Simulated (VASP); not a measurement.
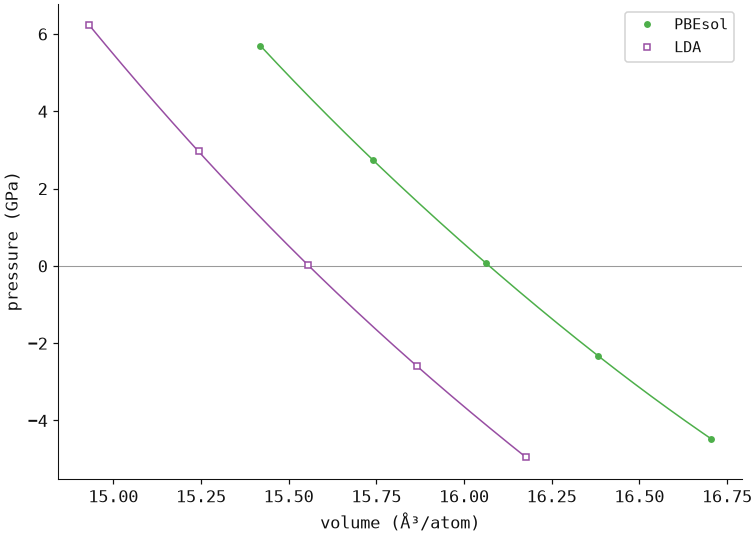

Computed with VASP 6.6.1: plane-wave DFT, no spin polarisation; energies at scaled volumes of the given cell, shape and fractions fixed, counted from the fit's minimum, third-order Birch-Murnaghan fit. All runs: no spin polarisation.

k mesh 6×6×4; occupations Gaussian; smearing width 0.02 eV; potentials VASP PAW PBE potentials, recommended; wave cutoff 520 eV.

**Figure.** Pressure against volume, with one curve for each functional, for LuBi₂ClO₄ (space group P4/mmm).

The fitted equilibrium volumes, smallest first, are LDA 15.581, PBEsol 16.091 Å³/atom. The fitted bulk moduli, smallest first, are PBEsol 126.1, LDA 137.6 GPa. For PBEsol, the pressure falls from 5.70 GPa at volume 15.42 Å³/atom to −4.47 GPa at 16.70 Å³/atom, and changes sign near 16.07 Å³/atom. For LDA, the pressure falls from 6.22 GPa at volume 14.93 Å³/atom to −4.95 GPa at 16.18 Å³/atom, and changes sign near 15.56 Å³/atom.

Keep in mind: spin-orbit coupling left out, heavy elements; the atomic fractions, and in a volume scan the shape, are frozen while scaling, which makes layered, chain and framework solids too stiff.

Wall-clock times with 8 atoms in the input: LDA equation of state (6 runs), 39 s to 3.7 min each; PBEsol equation of state (6 runs), 43 s to 4.2 min each. They ran on 4 MPI ranks of Intel Xeon Platinum 8488C (Sapphire Rapids). The times give a sense of scale, and aren't a controlled comparison. The hosts were shared, so the times are rough.
